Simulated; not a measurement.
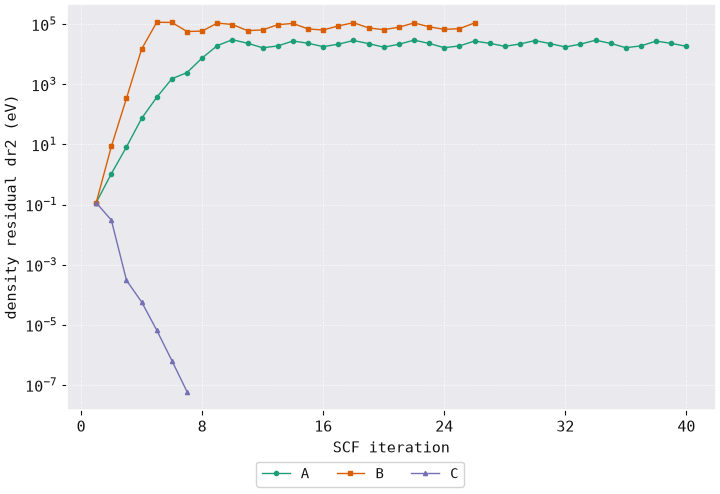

Convergence of one system under several settings.
Nb5GaSn2 (I4/mcm, 16 atoms in the cell); DFT, PBE, PAW, plane waves, scalar-relativistic; cutoff 420 eV, 4×4×2 k-mesh, Fermi–Dirac smearing of 0.1 eV.
All start from atomic densities corrected by a trained network.

A: linear mixing, beta 0.3, no preconditioner
B: linear mixing, beta 0.7, no preconditioner
C: default SCF settings

Question: How did each run end?

Answer: Run C converged in 7 iterations. Run A was cut off by the time limit at iteration 40 (divergence). Run B was cut off by the time limit at iteration 26 (divergence).

Cost: 3 timed runs behind this (inputs of 16 atoms; 2 unconverged or failed) lasted 23 s to 12 min of wall time each, on 2 threads of Arm Neoverse V2. The hosts were shared, so the times are rough. The program was a development build.
